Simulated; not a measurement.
# Energy of LiPb along a shift of atoms along one path

System: LiPb (P4mm, 2 atoms in the cell).
Method: DFT r2SCAN, scalar-relativistic, plane waves, PAW, no spin polarisation.

The 7 runs differ only in the geometry, by a shift of atoms along one path in a fixed cell. The shift s is measured from run 4: Pb2 moves along the Cartesian direction (1.00, 0.00, 0.00). The structure derives from an entry of the Crystallography Open Database.

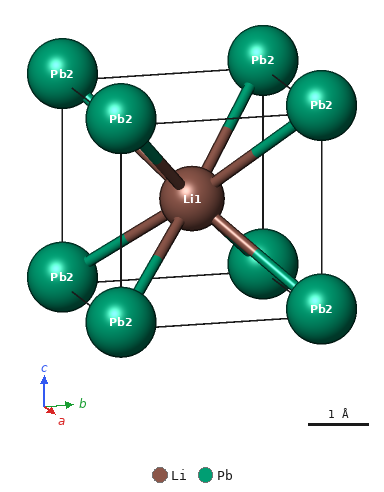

Figure 1. The structure of run 4 (ball-and-stick view of the cell of the calculation, set on other vectors, seen slightly off an axis; atoms are numbered from 1 in the order of the input). An atom can appear more than once, as a periodic image.

**Input of run 4**
```yaml
crystal:
  lattice:
    - [3.522, 0.0, 0.0]
    - [0.0, 3.522, 0.0]
    - [0.0, 0.0, 3.522]
  atoms:
    - { symbol: Li, position: [0.5, 0.5, 0.5] }
    - { symbol: Pb, position: [0.0354911982, 0.0, 0.0] }
basis:
  ecutwfc: 500
kpoints:
  mp_grid: { grid: [14, 14, 14] }
hamiltonian:
  xc: r2scan
scf:
  occupations: { method: gaussian, width: 0.15 }
output:
  forces: true
  stress: true
  eigenvalues: true
```

Command:
```bash
dft run input.yaml --threads 1 --pin off --max-ram 2560MiB --backend cpu --events-out ev --progress --plain --runs-dir out
```

Run 3 differs from it as follows:
```diff
-    - { symbol: Pb, position: [0.0354911982, 0.0, 0.0] }
+    - { symbol: Pb, position: [0.0177455991, 0.0, 0.0] }
```

**Results, with one run withheld**

```csv
run,shift s of Pb2 (Å),"free energy per atom, from the lowest run given (meV)",pressure (GPa),force along the path (eV/Å)
1,−0.6250,85.78,2.06,0.695
2,−0.3750,17.91,0.97,0.378
3,−0.0625,?,?,?
4,0.0000,0.00,0.68,−0.194
5,0.0625,7.51,0.80,−0.287
6,0.1875,31.08,1.18,−0.465
7,0.3125,65.17,1.73,−0.623
```

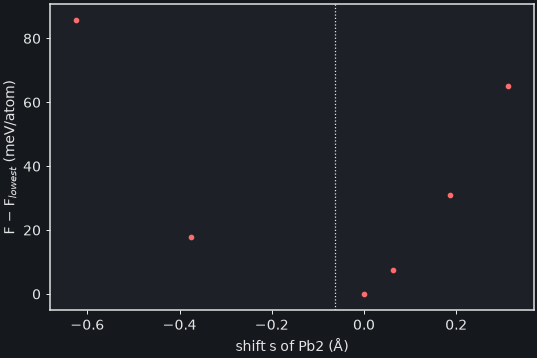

Figure 2. Free energy per atom of the runs given; the dotted line marks run 3.

What should run 3 give?

A cubic polynomial in the coordinate, fitted to the 6 runs given, misses them by at most 0.50 meV per atom. With x = s + 0.0729, it reads F = −4.3184 + 37.408 x + 368.61 x² + 9.2799 x³ (meV per atom). At run 3 it gives −3.89 meV per atom, and the run itself gives −4.54. The slope of the fit gives a force −dF/ds of −0.090 eV/Å along the path (summed over the atoms that move), and the printed forces give −0.097 eV/Å. The fit has its minimum at s = −0.1237 Å. The fit misses that run by 0.65 meV per atom.

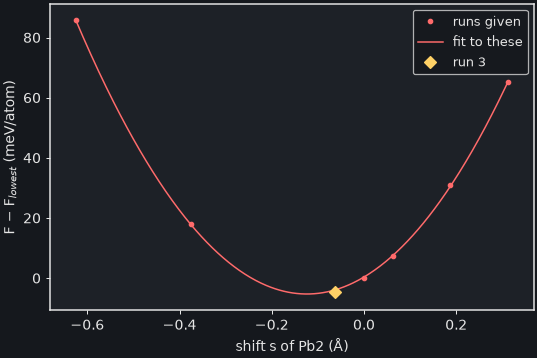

Figure 3. The fit and the withheld run.

**Output, shortened to warnings, some set-up lines, iterations and results (run 3)**
```
Basis set: ecut = 500 eV, 1141 PW (Γ), exchange–correlation on 108×108×108 points (64 copies of the dense FFT grid, shifted against one another)
Symmetry: 8 space group operations
k-points: 288 of 2744 (time reversal used)
Initial density: superposition of atomic densities (neutral atoms: chi_scale 0, normalization atom), corrected by the library's trained network
[...]
SCF iter   1: F=—  HF=-12126.611108 eV  |F-HF|=—  |Δ(HF+E_count)|=         —  Δρ=6.30e-3  dr2=1.31e-2  dr2_τ=3.24e-3  ethr=1.77e-3  ⟨swp⟩=5.7  Hψ=22082  notcnv=0
SCF iter   2: F=—  HF=-12126.629937 eV  |F-HF|=—  |Δ(HF+E_count)|=   1.88e-2  Δρ=3.23e-3  dr2=4.85e-3  dr2_τ=8.09e-5  ethr=7.73e-5  ⟨swp⟩=2.0  Hψ=9663  notcnv=0  defer=114
SCF iter   3: F=—  HF=-12126.630352 eV  |F-HF|=—  |Δ(HF+E_count)|=   4.14e-4  Δρ=4.06e-4  dr2=7.15e-5  dr2_τ=1.13e-5  ethr=2.85e-5  ⟨swp⟩=2.1  Hψ=5654  notcnv=0  defer=114
SCF iter   4: F=—  HF=-12126.630420 eV  |F-HF|=—  |Δ(HF+E_count)|=   6.79e-5  Δρ=1.17e-4  dr2=8.52e-6  dr2_τ=2.20e-7  ethr=4.21e-7  ⟨swp⟩=2.8  Hψ=5800  notcnv=0  defer=114
SCF iter   5: F=—  HF=-12126.630432 eV  |F-HF|=—  |Δ(HF+E_count)|=   1.21e-5  Δρ=2.30e-5  dr2=3.18e-7  dr2_τ=1.07e-8  ethr=5.01e-8  ⟨swp⟩=2.4  Hψ=5016  notcnv=0  defer=114
SCF iter   6: F=-12126.630433 eV  HF=-12126.630433 eV  |F-HF|=3.30e-8  |Δ(HF+E_count)|=   9.83e-7  Δρ=1.06e-5  dr2=5.84e-8  dr2_τ=2.06e-9  ethr=5.88e-10  ⟨swp⟩=8.2  Hψ=19453  …
SCF 1 converged in 6 iterations: F = -12126.630433 eV  dr2 = 5.84e-8
SCF converged after 6 iterations
Free energy (F): -12126.630433 eV
Harris-Foulkes:  -12126.630433 eV  (|F-HF|=3.30e-8)
Internal energy: -12126.622773 eV  (E = F + TS)
E sigma→0 (E₀):  -12126.626603 eV
Entropy (-TS):   -0.007660 eV (-3.830 meV/atom)
Fermi energy:    8.358469 eV
--- Per-component energies (eV) ---
  E_band       = -151.905499
  E_kinetic    = 311.917878
  E_local      = -1238.516913  (includes V_loc(G=0)·N_el)
  E_nonlocal   = 316.976747
  E_hartree    = 484.455447
  E_xc         = -218.094990
  E_vxc        = -160.034943  (∫ρ·V_xc dr)
  E_paw        = -10457.708418  (= ΣΔE_a)
  E_vpaw       = -363.100528  (= ΣTr[D̂ρ^β])
  E_aug_tail   = -0.000080  (compensation charges beyond the density's cutoff)
  E_vtau       = 11.947294  (kinetic-family band-sum trace: ∫τ·v_τ [+ j·A + Jᵃ·Aᵃ] dr)
  E_ewald      = -1326.617946
  E_core_change = 0.965502  (= ΣΔE_core)
  E_smearing   = -0.007660  (= −TS)
  E_closure    = -0.000000  (closes the sum)
  Σ components = -12126.630433   (vs F -12126.630433, Δ=0.00e0)
--- Forces (eV/Å), atoms counted from 1 ---
  atom   1  Li     0.09716532     0.00000000     0.00000000
  atom   2  Pb    -0.09742539     0.00000000     0.00000000
  max |Σ_I F_I| component: 2.60e-4 eV/Å
--- Stress (GPa, compression-positive) ---
        0.584277      -0.000000       0.000000
        0.000000       0.626848       0.000000
        0.000000       0.000000       0.626848
  P = ⅓ Tr σ = 0.6127 GPa (6.127 kbar)
```

Notes: Spin–orbit coupling is left out, which matters for Pb.

Timing: 7 timed runs behind this (r2SCAN single point; inputs of 2 atoms) took 36 to 38 s of wall time each (median 37 s), on one thread of Arm Neoverse V1. The hosts were shared with other jobs. The program was a development build.
